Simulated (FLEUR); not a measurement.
## Energy of Fe3Ge along an even scaling of the cell

System: Fe3Ge (Fm-3m, 4 atoms in the cell).
Method: Kohn-Sham DFT of a periodic cell, PBEsol, all-electron, spin-polarised (FLEUR MaX-R8.1 (later development tree)).

The 7 runs differ only in the geometry, by an even scaling of the cell at fixed fractional positions. The structure derives from a Materials Project entry.

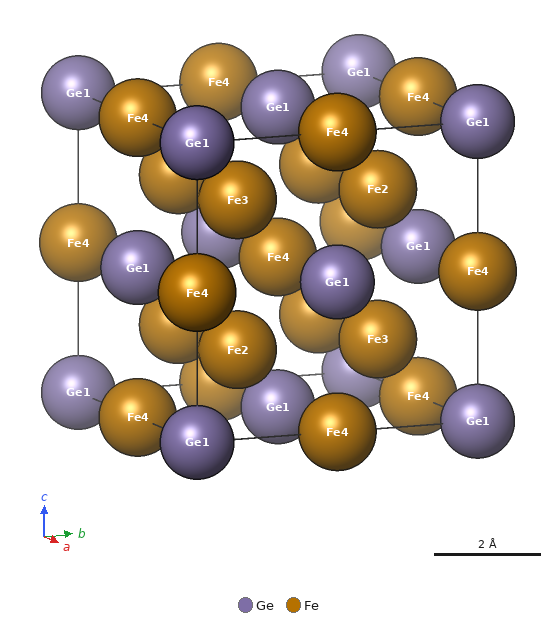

Figure 1. The structure of run 4 (spheres-only view of the cell 4 times as large as that of the calculation, set on its symmetry axes, seen slightly off an axis; atoms are numbered from 1 in the order of the input). An atom can appear more than once, as a periodic image.

## Input of run 4
```
<?xml version="1.0" encoding="UTF-8" standalone="no"?>
<fleurInput fleurInputVersion="0.39">
   <comment>
      Fe3Ge                                                                                               
   </comment>
   <calculationSetup>
      <cutoffs Kmax="4.64" Gmax="14.4" GmaxXC="14.4" numbands="0"/>
      <scfLoop itmax="60" minDistance="0.00001" maxIterBroyd="15" imix="Anderson" alpha="0.05" precondParam="0.0" spinf="2.0" sdNocoIR="T"/>
      <coreElectrons ctail="T" frcor="F" kcrel="0" coretail_lmax="0"/>
      <xcFunctional name="PBEs" relativisticCorrections="F"/>
      <magnetism jspins="2"/>
      <soc l_soc="F" theta="0.0" phi="0.0" spav="F"/>
      <expertModes spex="0" secvar="F"/>
      <geometryOptimization l_f="T" forcealpha="1.0" forcemix="BFGS" epsdisp="0.0005" epsforce="0.0002"/>
      <ldaU l_linMix="F" mixParam="0.05" spinf="1.0"/>
   </calculationSetup>
   <cell>
      <bzIntegration valenceElectrons="70.0" mode="hist" fermiSmearingEnergy="0.00183747">
         <kPointListSelection listName="default-1"/>
         <!-- k-points included here -->
         <xi:include xmlns:xi="http://www.w3.org/2001/XInclude" href="kpts.xml"> </xi:include>
      </bzIntegration>
      <!-- symmetry operations included here -->
      <xi:include xmlns:xi="http://www.w3.org/2001/XInclude" href="sym.xml"> </xi:include>
      <bulkLattice scale="1.0">
         <bravaisMatrix>
            <row-1>    0.0000000000000000     5.4340689104011517     5.4340689104011517</row-1>
            <row-2>    5.4340689104011517     0.0000000000000000     5.4340689104011517</row-2>
            <row-3>    5.4340689104011517     5.4340689104011517     0.0000000000000000</row-3>
         </bravaisMatrix>
      </bulkLattice>
   </cell>
   <atomSpecies>
      <species name="Germanium (Ge)" element="Ge" atomicNumber="32">
         <mtSphere radius="2.11" gridPoints="721" logIncrement="0.017"/>
         <atomicCutoffs lmax="9" lnonsphr="9"/>
         <electronConfig flipSpins="F">
            <coreConfig>(1s1/2) (2s1/2) (2p1/2) (2p3/2)</coreConfig>
            <valenceConfig>(3s1/2) (3p1/2) (3p3/2) (4s1/2) (3d3/2) (3d5/2) (4p1/2) (4p3/2)</valenceConfig>
            <stateOccupation state="(4p1/2)" spinUp="0.333333" spinDown="0.333333"/>
            <stateOccupation state="(4p3/2)" spinUp="0.666667" spinDown="0.666667"/>
         </electronConfig>
         <energyParameters s="4" p="4" d="3" f="4"/>
         <lo type="SCLO" l="0" n="3" eDeriv="0"/>
         <lo type="SCLO" l="1" n="3" eDeriv="0"/>
         <lo type="SCLO" l="1" n="3" eDeriv="1"/>
         <lo type="HELO" l="2" n="4" eDeriv="0"/>
         <lo type="HELO" l="2" n="4" eDeriv="1"/>
         <lo type="SCLO" l="3" n="4" eDeriv="2"/>
      </species>
      <species name="Iron (Fe) 3.000" element="Fe" atomicNumber="26">
         <mtSphere radius="2.11" gridPoints="721" logIncrement="0.017"/>
         <atomicCutoffs lmax="9" lnonsphr="9"/>
         <electronConfig flipSpins="F">
            <coreConfig>(1s1/2) (2s1/2) (2p1/2) (2p3/2)</coreConfig>
            <valenceConfig>(3s1/2) (3p1/2) (3p3/2) (4s1/2) (3d3/2) (3d5/2)</valenceConfig>
            <stateOccupation state="(3d3/2)" spinUp="1.5" spinDown="0.9"/>
            <stateOccupation state="(3d5/2)" spinUp="3.0" spinDown="0.6"/>
         </electronConfig>
         <energyParameters s="4" p="4" d="3" f="4"/>
         <lo type="SCLO" l="0" n="3" eDeriv="0"/>
         <lo type="SCLO" l="1" n="3" eDeriv="0"/>
         <lo type="SCLO" l="1" n="3" eDeriv="1"/>
         <lo type="SCLO" l="2" n="3" eDeriv="2"/>
         <lo type="SCLO" l="3" n="4" eDeriv="2"/>
      </species>
   </atomSpecies>
   <atomGroups>
      <atomGroup species="Germanium (Ge)">
         <relPos label="                   1">.0000000000 .0000000000 .0000000000</relPos>
         <force calculate="T" relaxXYZ="TTT"/>
      </atomGroup>
      <atomGroup species="Iron (Fe) 3.000">
         <relPos label="                   2">-1.000/4.000 -1.000/4.000 -1.000/4.000</relPos>
         <relPos label="                   3">1.000/4.000 1.000/4.000 1.000/4.000</relPos>
         <force calculate="T" relaxXYZ="TTT"/>
      </atomGroup>
      <atomGroup species="Iron (Fe) 3.000">
         <relPos label="                   4">1.000/2.000 1.000/2.000 1.000/2.000</relPos>
         <force calculate="T" relaxXYZ="TTT"/>
      </atomGroup>
   </atomGroups>
   <output dos="F" band="F" slice="F">
      <checks vchk="F" cdinf="F"/>
      <bandDOS minEnergy="-.5*Htr" maxEnergy="0.5*Htr" sigma="0.015" storeEVData="T"/>
      <vacuumDOS vacdos="F" integ="F" star="F" nstars="0" locx1="0.0" locy1="0.0" locx2="0.0" locy2="0.0" nstm="0" tworkf="0.0"/>
      <unfoldingBand unfoldBand="F" supercellX="1" supercellY="1" supercellZ="1"/>
      <plotting iplot="0" polar="F">
         <plot TwoD="T" vec1="  1.0  0.0  0.0" vec2="  0.0  1.0  0.0" vec3="  0.0  0.0  1.0" zero="  0.0  0.0  0.0" file="plot"/>
      </plotting>
      <chargeDensitySlicing numkpt="0" minEigenval="0.0" maxEigenval="0.0" nnne="0" pallst="F"/>
      <specialOutput eonly="F"/>
      <moessbauerParams electricFieldGradient="T" isomerShift="T" coreHyperfine="T" valenceHyperfine="T"/>
      <magneticCircularDichroism mcd="F" energyLo="-10.0" energyUp="0.0"/>
   </output>
  <!-- We include the file relax.xml here to enable relaxations (see documentation) -->
  <xi:include xmlns:xi="http://www.w3.org/2001/XInclude" href="relax.xml"> <xi:fallback/> </xi:include>
</fleurInput>
```

Command:
```bash
inpgen -f crystal.txt -profile fastHighL; fleur_MPI
```

Run 3 has the same physical settings and fractional positions; its lattice vectors (Å) are:
```
   0.000000    2.856286    2.856286
   2.856286    0.000000    2.856286
   2.856286    2.856286    0.000000
```

## Results, with one run withheld

| run | volume per atom (Å³) | free energy per atom, from the lowest run given (meV) |
| --- | --- | --- |
| 1 | 11.176 | 0.00 |
| 2 | 11.414 | 4.09 |
| 3 | 11.651 | ? |
| 4 | 11.889 | 29.04 |
| 5 | 12.127 | 47.04 |
| 6 | 12.365 | 68.56 |
| 7 | 12.602 | 93.20 |

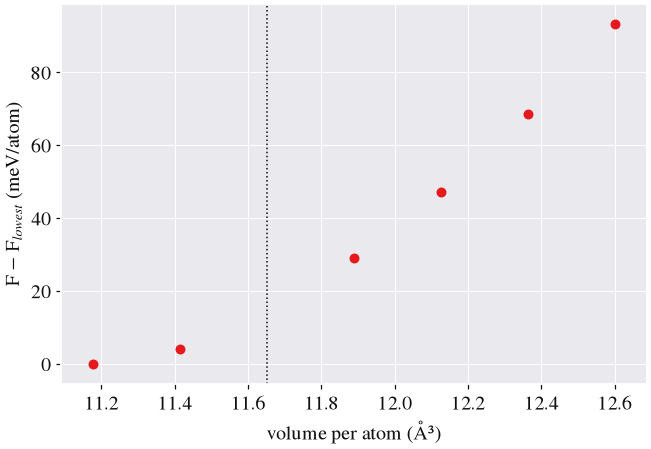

Figure 2. Free energy per atom of the runs given; the dotted line marks run 3.

Estimate the energy of run 3 from the others.

A cubic polynomial in V^(−2/3) (the Birch–Murnaghan form), fitted to the 6 runs given, misses them by at most 0.33 meV per atom. With x = V^(−2/3) − 0.19173 Å⁻², it reads F = 30.287 − 6633.3 x + 3.3655e+05 x² + 2.6121e+06 x³ (meV per atom). At run 3 it gives 14.19 meV per atom, and the run itself gives 14.38. The fit has no minimum inside this range.

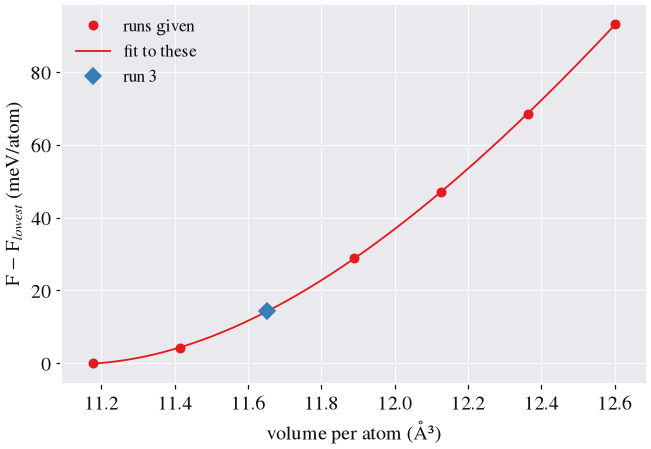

Figure 3. The fit and the withheld run.

## Output (run 3)
```
Welcome to FLEUR        (www.flapw.de)
      MaX-Release 8.1          (www.max-centre.eu)

 ========== k-point set info ==========
 Selected k-point list: default-1
 k-point list type: mesh
 8 x 8 x 8
 Number of k points: 29

 ------------Calculation Setup---------------------------
 Number of MPI-tasks      :            1
 Number of PE/node        :            1
 Number of OMP-threads    :            1
 Most efficient MPI parallelization for:
           1          29
 Additional eigenvalue parallelization possible
 Number of basis functions:          712
 Approximate size of matrices (H+S) per k-point:         0.008 GB
 --------------------------------------------------------

 Iteration:     1   Distance:      17.76844818 me/bohr^3

 Iteration:     2   Distance:      16.94897383 me/bohr^3

 Iteration:     3   Distance:      11.76839107 me/bohr^3

 Iteration:     4   Distance:       8.15358795 me/bohr^3

 Iteration:     5   Distance:       4.15938216 me/bohr^3

 Iteration:     6   Distance:       3.82423472 me/bohr^3

 Iteration:     7   Distance:       2.88841184 me/bohr^3

 Iteration:     8   Distance:       4.64185805 me/bohr^3

 Iteration:     9   Distance:       2.50101847 me/bohr^3

 Iteration:    10   Distance:       2.33546551 me/bohr^3

 Iteration:    11   Distance:       1.07127887 me/bohr^3

 Iteration:    12   Distance:       1.05174499 me/bohr^3

 Iteration:    13   Distance:       0.49410595 me/bohr^3

 Iteration:    14   Distance:       0.46640456 me/bohr^3

 Iteration:    15   Distance:       0.15638450 me/bohr^3

 Iteration:    16   Distance:       0.14330148 me/bohr^3

 Iteration:    17   Distance:       0.13565652 me/bohr^3

 Iteration:    18   Distance:       0.09296538 me/bohr^3

 Iteration:    19   Distance:       0.07255845 me/bohr^3

 Iteration:    20   Distance:       0.04445873 me/bohr^3

 Iteration:    21   Distance:       0.04250038 me/bohr^3

 Iteration:    22   Distance:       0.01477384 me/bohr^3

 Iteration:    23   Distance:       0.02810387 me/bohr^3

 Iteration:    24   Distance:       0.00991855 me/bohr^3

 Iteration:    25   Distance:       0.00365723 me/bohr^3

 Iteration:    26   Distance:       0.00344421 me/bohr^3

 Iteration:    27   Distance:       0.00113485 me/bohr^3

 Iteration:    28   Distance:       0.00023148 me/bohr^3

 Iteration:    29   Distance:       0.00026659 me/bohr^3

 Iteration:    30   Distance:       0.00024898 me/bohr^3

 Iteration:    31   Distance:       0.00023486 me/bohr^3

 Iteration:    32   Distance:       0.00012809 me/bohr^3

 Iteration:    33   Distance:       0.00009617 me/bohr^3

 Iteration:    34   Distance:       0.00005901 me/bohr^3

 Iteration:    35   Distance:       0.00005167 me/bohr^3

 Iteration:    36   Distance:       0.00002850 me/bohr^3

 Iteration:    37   Distance:       0.00000722 me/bohr^3

 ********************************************************************
 Run finished successfully
 Stop message:
   all done
 ********************************************************************
```

Wall times with 4 atoms in the input: PBEsol equation of state (6 runs), 7.3 to 9.5 min each; PBEsol single point, 21 min. They ran on one thread of Intel Xeon Platinum 8175M (Skylake/Cascade Lake). The times give a sense of scale, and aren't a controlled comparison. The hosts were shared with other jobs, which can slow a run.
